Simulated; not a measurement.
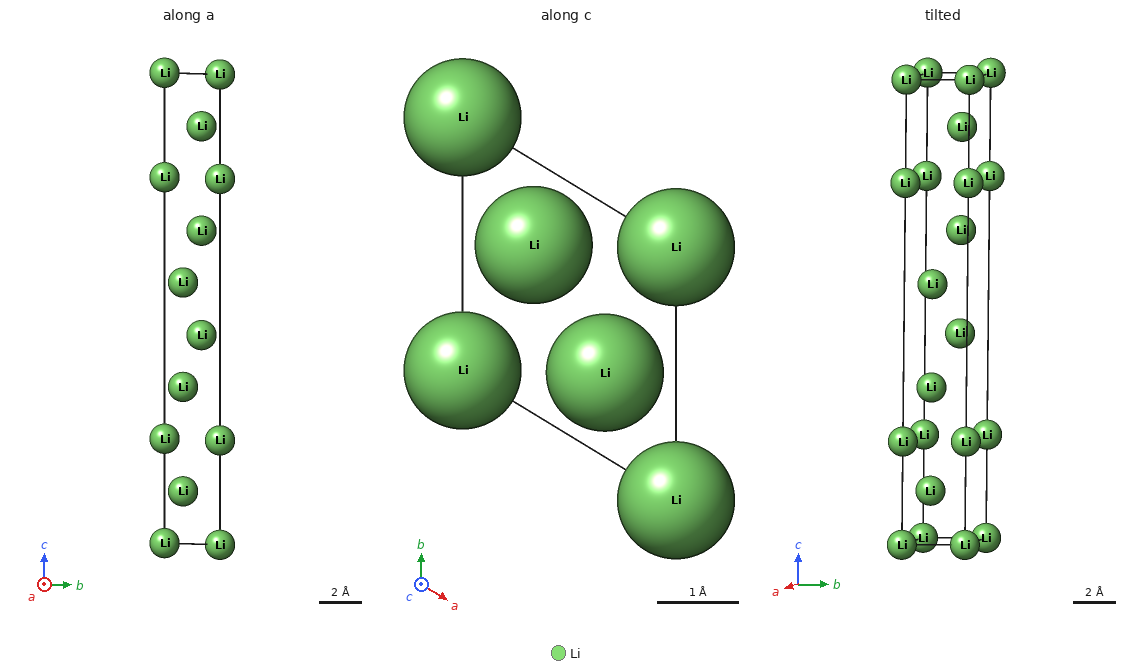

The figure gives a spheres-only picture of the atoms, viewed along the a axis, along the c axis and slightly off an axis. One drawn cell (a repeat of the simulation cell) is framed, with atoms on its boundary repeated.

Lattice parameters: a = 3.10 Å, b = 3.14 Å, c = 22.77 Å, α = 90.62°, β = 91.71°, γ = 121.27°.

How many atoms does the cell contain?

9 (lithium), counting shared atoms by their share.

From which higher-symmetry structure does this one deviate slightly?

Strictly the space group is P-1 (No. 2, within 0.01 Å). It is a distorted form of a rhombohedral (trigonal R) structure, space group R-3m (No. 166) within 0.45 Å: α-samarium (9R) type.

The cell started as a measured structure from the Crystallography Open Database. The cell was then strained or its atoms displaced on purpose. The program was used for an electronic-structure calculation on it.

The run behind this (3 atoms in its input) needed 21 s on one thread of Intel Xeon Platinum 8488C (Sapphire Rapids), with a peak memory of 0.77 GiB. The host was shared with other jobs. The program was a development build.
